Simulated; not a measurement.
System: BN, space group Fmm2 (No. 42).

The given structure:
```yaml
crystal:
  lattice:
    - [0.00000, 3.56962, 2.16780]
    - [1.25244, 0.00000, 2.16780]
    - [1.25244, 3.56962, 0.00000]
  atoms:
    - { symbol: B, position: [0.00007, 0.00007, 0.99993] }
    - { symbol: N, position: [0.66663, 0.66663, 0.33337] }
```

Input of one of the runs behind the figure:
```
crystal:
  lattice:
    - [0.0, 3.5696232217, 2.1677973122]
    - [1.2524391564, 0.0, 2.1677973122]
    - [1.2524391564, 3.5696232217, 0.0]
  atoms:
    - { symbol: B, position: [6.55587e-05, 6.55587e-05, 0.9999344413] }
    - { symbol: "N", position: [0.6666344313, 0.6666344313, 0.3333655687] }
basis:
  ecutwfc: 420
kpoints:
  mp_grid: { grid: [12, 12, 12] }
hamiltonian:
  xc: pbesol
scf:
  occupations: { method: fixed }
output:
  eigenvalues: true
phonons:
  method: dfpt
  dielectric: true
  rigid_motions: translations
  eigenvectors: true
```

Launched with:
```bash
dft run input.yaml --threads 1 --pin off --max-ram 3072MiB --backend cpu --events-out ev --progress --plain --runs-dir out
```

Calculation: mode Grüneisen parameters, minus d ln(frequency) over d ln(volume), from cells at 0.98 and 1.02 times the rest volume with shape and atoms relaxed, modes matched by rank; plane waves with PAW datasets, Γ-centred k mesh. Level: PBEsol, no spin polarisation.

```
      setting            value
  wave cutoff           420 eV
       k mesh         12×12×12
  occupations            fixed
phonon method  linear response
       q mesh            1×1×1
```

What does the calculation give for the mode Grüneisen parameters against frequency?

They run from −0.18 to 0.04; 1 of the 3 modes have negative values and soften under compression.

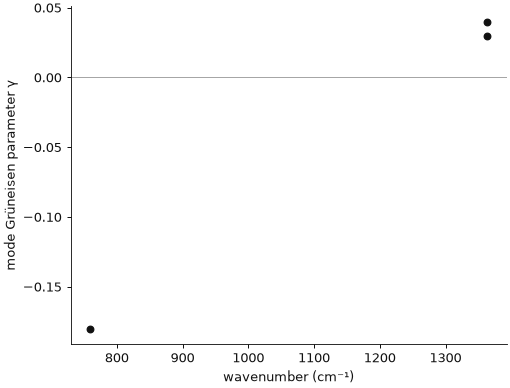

Wall times, where recorded: PBEsol cell relaxation (2 atoms), 50 s on one thread of Intel Xeon Platinum 8259CL (Skylake/Cascade Lake); PBEsol fixed-volume relaxation (2 runs, 2 atoms), 1.9 min each on one thread of Intel Xeon at 2.5 GHz (Skylake/Cascade Lake); PBEsol phonon run (2 runs), 4.5 to 4.8 min each on one thread of Intel Xeon at 2.5 GHz (Skylake/Cascade Lake). Each time covers all that its run computed. The hosts were shared, and the program was a development build.
